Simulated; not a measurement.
Run report: InMo3S8, single-point calculation (part 1 of 2)

InMo3S8 (slab, 12 atoms in the cell), computed with DFT PBE+D3(BJ), scalar-relativistic, plane waves, PAW, spin-polarised.

The structure derives from an entry of the Crystallography Open Database. It belongs to a series of runs on one base structure; here: In in place of Mo. Figures and captions count atoms from 1; the log counts them from 0 in places.

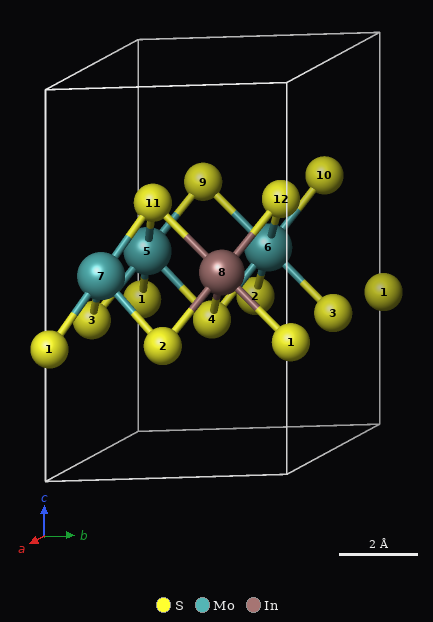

**Figure 1.** The structure (ball-and-stick view of the cell of the calculation, with the vacuum cut short, seen slightly off an axis; atoms are numbered from 1 in the order of the input).

## Key numbers

```json
{"quantity": "outcome", "value": "converged"}
{"quantity": "electrons treated", "value": "103"}
{"quantity": "free energy", "value": "−27689.3184 eV"}
{"quantity": "work function, top face", "value": "5.31 eV"}
{"quantity": "work function, bottom face", "value": "5.31 eV"}
{"quantity": "Fermi energy", "value": "−0.558 eV"}
{"quantity": "gap on the k-point mesh", "value": "none (metallic)"}
{"quantity": "net moment of the cell", "value": "1.38 μB"}
{"quantity": "integrated absolute moment", "value": "1.49 μB"}
{"quantity": "work function (upper face)", "value": "5.31 eV"}
{"quantity": "largest force (length of the vector)", "value": "0.043 eV/Å"}
{"quantity": "hardware", "value": "4 threads of Intel Xeon (Granite Rapids), 32 GiB of memory available, shared host"}
{"quantity": "wall time", "value": "46 s (CPU time 3 min)"}
{"quantity": "peak memory", "value": "2.3 GiB"}
```

## Notes

The program warns: the state was not tested for a lower one; the exchange-correlation potential is rough where the density is thin.

## The input
```yaml
crystal:
  lattice:
    - [6.2743305574, 5.7e-09, 0.0]
    - [-3.1371652837, 5.4337296516, 0.0]
    - [0.0, 0.0, 21.2162590189]
  atoms:
    - { symbol: S, position: [0.0102003958, 0.0204007915, 0.4210102065] }
    - { symbol: S, position: [0.0102003958, 0.4897996042, 0.4210102065] }
    - { symbol: S, position: [0.5, 0.0, 0.4256854706] }
    - { symbol: S, position: [0.4795992085, 0.4897996042, 0.4210102065] }
    - { symbol: Mo, position: [0.3333333451, 0.1666666549, 0.4999999985], spin: 0.31 }
    - { symbol: Mo, position: [0.3333333451, 0.6666666901, 0.4999999985], spin: 0.31 }
    - { symbol: Mo, position: [0.8333333099, 0.1666666549, 0.4999999985], spin: 0.31 }
    - { symbol: In, position: [0.8333333333, 0.6666666667, 0.5000000008] }
    - { symbol: S, position: [0.1666666667, 0.3333333333, 0.5743145183] }
    - { symbol: S, position: [0.1870674747, 0.8435337374, 0.5789897983] }
    - { symbol: S, position: [0.6564662626, 0.3129325253, 0.5789897983] }
    - { symbol: S, position: [0.6564662626, 0.8435337374, 0.5789897983] }
basis:
  ecutwfc: 420.0
  fft_grid_basis: typed
kpoints:
  mp_grid: { grid: [12, 12, 1] }
hamiltonian:
  xc: pbe
  dispersion: d3bj
  pseudopotentials: { kind: paw }
scf:
  occupations: { method: gaussian, width: 0.05 }
output:
  forces: true
  eigenvalues: true
  populations: true
  band_densities:
    - { e_range: [-2.0, -1.0] }
    - { e_range: [-1.0, -0.5] }
    - { e_range: [-0.5, -0.25] }
    - { e_range: [-0.25, 0.0] }
    - { e_range: [0.0, 0.25] }
    - { e_range: [0.25, 0.5] }
    - { e_range: [0.5, 1.0] }
    - { e_range: [1.0, 1.5] }
  band_residual_tolerance: 1.0e-05
  write_potential: true
  elf: true
  write_density: true
  volumetric_format: npy
efield:
  axis: 3
  dipole_correction: true
  ramp_width: 0.04
magnetization:
  spin_polarized: true
checkpoint:
  read: start.run
  write: ck
  compress: false
  write_wavefunctions: false
  write_every: 100000
```

Command:
```bash
dft run input.yaml --threads 4 --pin off --max-ram 8847MiB --backend cpu --events-out ev --progress --plain --runs-dir out
```

## Log
```
Warning: checkpoint.read: spin seed differs: saved 191f6985b5ba…, current de476a39836f…; the loaded state replaces the seed-built initial guess (but the starting_ns of a DFT+U solve that opens without the state's occupation matrices), so the run may converge into the producing seed's basin, or, where the symmetry group that follows from this deck's starting moments and starting_ns does not hold the saved magnetisation, lose that magnetisation at its first build. Where atoms have moved since the state was saved, this difference can also decide whether moments are moved with them. A self-consistent run of this deck without the state starts from its starting moments and, under a DFT+U term, its starting_ns
Engine: dft, x86_64-unknown-linux-gnu
Pseudopotentials: kind: paw
Pseudopotential: S, paw, valence charge 6, recommended cutoff 420 eV (normal), S.paw
Pseudopotential: Mo, paw, valence charge 14, recommended cutoff 420 eV (normal), Mo.paw
Pseudopotential: In, paw, valence charge 13, recommended cutoff 420 eV (normal), In.paw
Functional definition: PBE
  parameter kappa = 0.804
  parameter beta = 0.06672455060314922
  exchange = pbe_x(kappa = kappa, mu = beta*pi^2/3)
  correlation = pbe_c(beta = beta)
Crystal: 12 atoms, lattice volume = 723.326 Å³
Basis set: ecut = 420 eV, 14159 PW (Γ), exchange–correlation on 90×90×288 points (8 copies of the dense FFT grid, shifted against one another)
Bands: 64, of which v1, the nominal top of the filled ones, is band 52 counted from 1 (51 counted from 0)
Symmetry: 6 space group operations
k-points: 19 of 144 (time reversal used)
Non-local potential: S, projectors of the file, l = 0: 2, l = 1: 2, l = 2: 2
Non-local potential: Mo, projectors of the file, l = 0: 3, l = 1: 2, l = 2: 2, l = 3: 1
Non-local potential: In, projectors of the file, l = 0: 2, l = 1: 2, l = 2: 2, l = 3: 2
PAW form: soft (Blöchl's): semilocal exchange-correlation on the pseudo side does not see the compensation charge
PAW one-centre angular grid: S, 110 points (default); XC on 64 Gauss nodes
PAW one-centre angular grid: Mo, 590 points (default); XC on 64 Gauss nodes
PAW one-centre angular grid: In, 590 points (default); XC on 64 Gauss nodes
Initial density: read from a saved state, or passed on in memory by an earlier SCF of this step, an earlier step, the calling program or the single point that the run made first
Stability of the state it starts from, as read at its close in the collinear treatment: not read, because the mixer in use, unlike msr1, does not test its closes by its own steps (another_mixer); its run was given moments
Starting moments: Σ|m| = 0.93 μB on 3 of 12 sites; this step starts from the density that it was given
Initial wavefunctions: pseudopotential atomic-orbital guess
Functional: x = pbe(κ = 0.804, μ = 0.2195149727645171), c = pbe(β = 0.06672455060314922)
iter 1 solved again at ethr=1.25e-6 eV; its pass at ethr=3.10e-3 eV (dr2=1.29e-3 eV) is discarded
```
